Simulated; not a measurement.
## Electronic structure of YAl3 in real space

The calculation's input:

```
crystal:
  lattice:
    - [4.2087750364, 0.0, 0.0]
    - [0.0, 4.2087750364, 0.0]
    - [0.0, 0.0, 4.2087750364]
  atoms:
    - { symbol: "Y", position: [0.0, 0.0, 0.0] }
    - { symbol: Al, position: [0.5, 0.0, 0.5] }
    - { symbol: Al, position: [0.0, 0.5, 0.5] }
    - { symbol: Al, position: [0.5, 0.5, 0.0] }
basis:
  ecutwfc: 420
kpoints:
  mp_grid: { grid: [10, 10, 10] }
hamiltonian:
  xc: pbe
scf:
  occupations: { method: gaussian, width: 0.1 }
output:
  forces: true
  stress: true
  eigenvalues: true
  write_density: true
  write_potential: true
  elf: true
  volumetric_format: npy
relax:
  adjacent_minimum: "off"
  f_tol: 0.01
  max_steps: 60
  cell: { stress_tol: 0.1 }
```

Run with:

```sh
dft run input.yaml --threads 2 --pin off --max-ram 5120MiB --backend cpu --events-out ev --progress --plain --runs-dir out
```

Below, planes, directions and counts refer to the conventional cell (a = 4.26 Å, b = 4.26 Å, c = 4.26 Å, α = 90.00°, β = 90.00°, γ = 90.00°).

The fields are those of the relaxed geometry.

Space group Pm-3m; a cell that goes back to a database of computed crystals (as listed there, or changed since), not necessarily the ambient phase.

Theory: DFT PBE, scalar-relativistic, plane waves, PAW.

The density is the valence pseudo-density of a PAW calculation; it isn't the true density close to the nuclei.

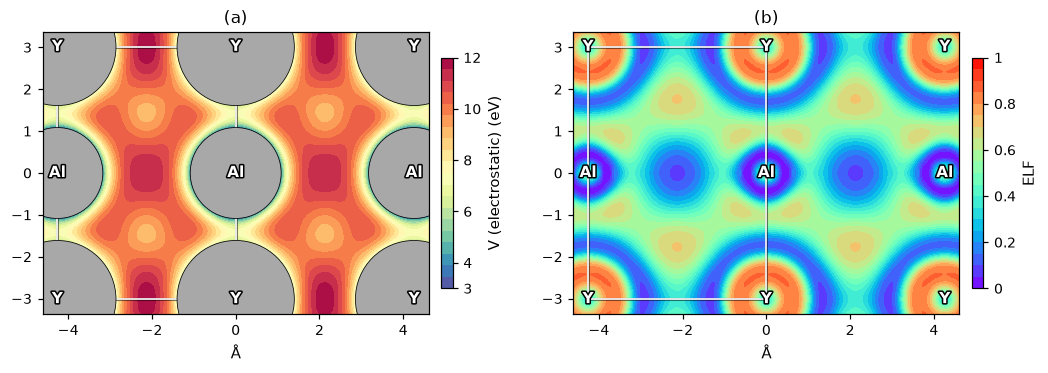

Figure 1. (a) electrostatic potential (local pseudopotential plus Hartree) felt by an electron; (b) ELF on the (101) plane of the conventional cell. Grey discs cover the atomic cores in the potential map.

Describe what can be read from this map.

The plane passes through Y and Al nuclei. Y–Al (3.01 Å): the ELF peaks at about 0.60 in the valence shell of Al, 1.0 Å from its nucleus, and drops to about 0.15 between the two atoms. The features right at Y lie inside the PAW spheres, where the map follows smoothed inner orbitals and isn't to be read closely. Outside the cores the potential energy rises away from the atoms and is highest about 2.1 Å from the nearest atoms; its zero is arbitrary.

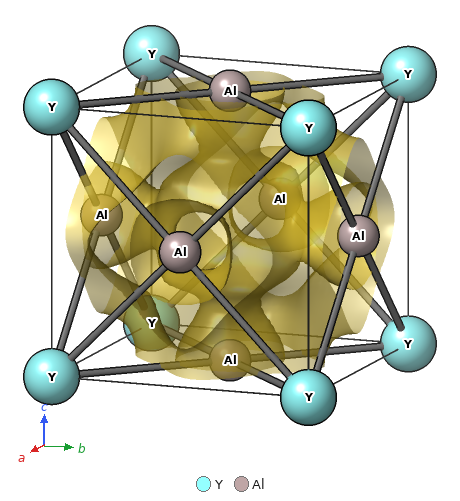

Figure 2. Isosurface of the electron localisation function at 0.55 (yellow), seen slightly off an axis. Core shells and regions of very low density are left out. Sticks mark near contacts.

Describe the localisation domains.

The ELF exceeds this value in one network that runs through the whole crystal, counted in one cell of 4 atoms. Regions shared between cells count once.

Does the calculation give a band gap?

It is metallic or semimetallic at this level of theory: no gap opens.

Run time: a run of the PBE cell relaxation behind this (4 atoms in its input) took 9.9 s of wall time on 2 threads of Intel Xeon Platinum 8488C (Sapphire Rapids), with a peak memory of 0.44 GiB. The host was shared, so the time is rough. The program was a development build.
